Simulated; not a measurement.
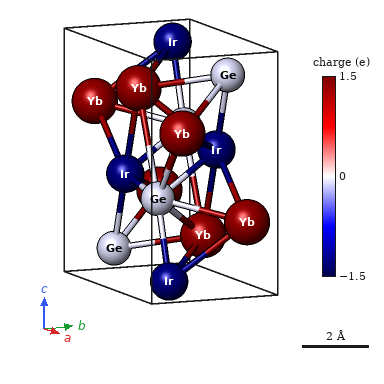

View slightly off an axis, drawn as a ball-and-stick model. One simulation cell is framed, with atoms on its boundary repeated. The atoms of this YbGeIr cell are coloured by their Bader charge.

Level of theory and settings: DFT, PAW plane waves, PBE, plane waves to 420 eV, a 3×5×3 k-point grid, Fermi-Dirac smearing of 0.1 eV, no spin polarisation (a spin-restricted run, not always the ground state).

Give the charges by element.

Answer. Most positive: Yb; most negative: Ir. Charges: about Yb +1.4 e; Ge -0.1 e; Ir -1.3 e.

Provenance: a structure as deposited in the Crystallography Open Database, scaled to 98.3 % of the listed volume; not relaxed. The program was used for an electronic-structure calculation on it.

At this level of theory the cell isn't at rest (compressed, at 9 GPa), so its distances can differ from those at equilibrium, the more so the softer the solid.

The run behind this (12 atoms in its input) took 6.9 min of wall time on one thread (processor not recorded). The program was a development build.
